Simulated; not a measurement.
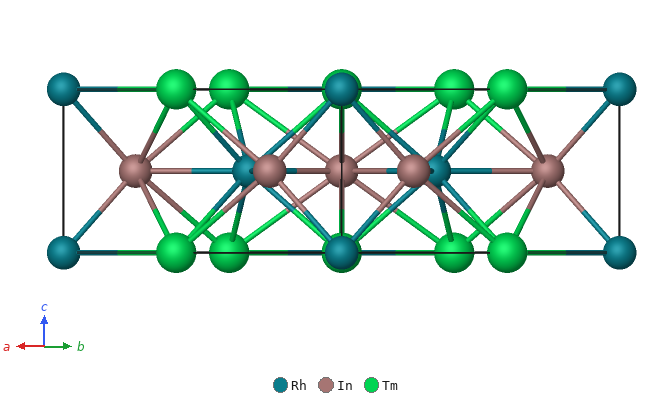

The image is a ball-and-stick drawing of a crystal, viewed along [110]. The frame is the conventional unit cell; atoms at its boundary are shown with their periodic copies.

The cell is given by a = 7.40 Å, b = 7.40 Å, c = 3.77 Å, α = 90.00°, β = 90.00°, γ = 120.00°.

The composition is TmInRh.

Question: What is In bonded to?

Answer: Each In has six Tm and four Rh (about 3.1 to 3.2 Å to Tm, 2.7 to 2.8 Å to Rh).

Question: Does the bonding give isolated units, chains, sheets or a framework?

Answer: The bonds build a three-dimensional framework.

Provenance: a structure as deposited in the Crystallography Open Database, scaled to 97.0 % of the listed volume; not relaxed. It went into a calculation with the program.

At this level of theory the cell isn't at rest (compressed, at 9 GPa), so its distances can differ from those at equilibrium, the more so the softer the solid.

Time and hardware: the run behind this (9 atoms in its input) needed 11 min of wall time on 2 threads (processor not recorded). The program was a development build.
